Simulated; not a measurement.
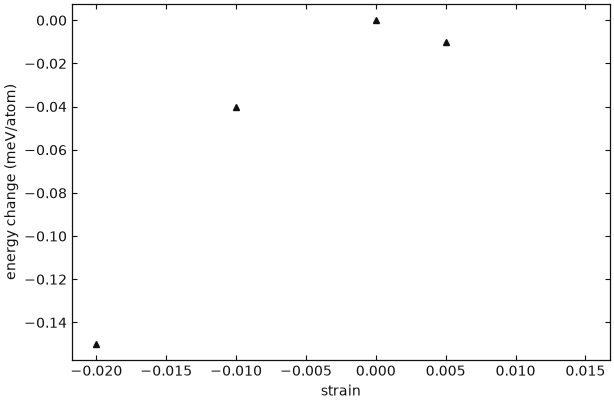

Plotted: energy change against strain for TiSi, space group Amm2 (No. 38).

Structure:
```yaml
crystal:
  lattice:
    - [3.79895, 0.00000, 0.00000]
    - [0.00000, 1.80670, 2.13948]
    - [0.00000, -1.80670, 2.13948]
  atoms:
    - { symbol: Ti, position: [0.00000, 0.04484, 0.04484] }
    - { symbol: Si, position: [0.50000, 0.55666, 0.55666] }
```

Calculation: homogeneous strain of a crystal along one Voigt pattern with engineering shear, fractional coordinates fixed, by plane-wave density functional theory with PAW datasets, free energies less that of the undisturbed cell; scalar-relativistic. Level: PBE, no spin polarisation.

- wave cutoff: 420 eV
- k mesh: 12×18×18
- occupations: Gaussian
- smearing width: 0.15 eV
- k shift: (0, 0, 0) (mesh steps)
- start: as given
- strain pattern: (0, 0, 0, 0, 1, 0) (xx yy zz yz xz xy with engineering shear)

The point at strain 0.015 is left out of the plot. What does the calculation give there?

```tsv
strain	energy change (meV/atom)
0.015	-0.09
```

Note: reference crystal is not relaxed.

Cost: 5 of the runs behind this (PBE single point; inputs of 2 atoms) needed 12 to 20 s of wall time each (median 20 s), on one thread (processor not recorded). The program was a development build.
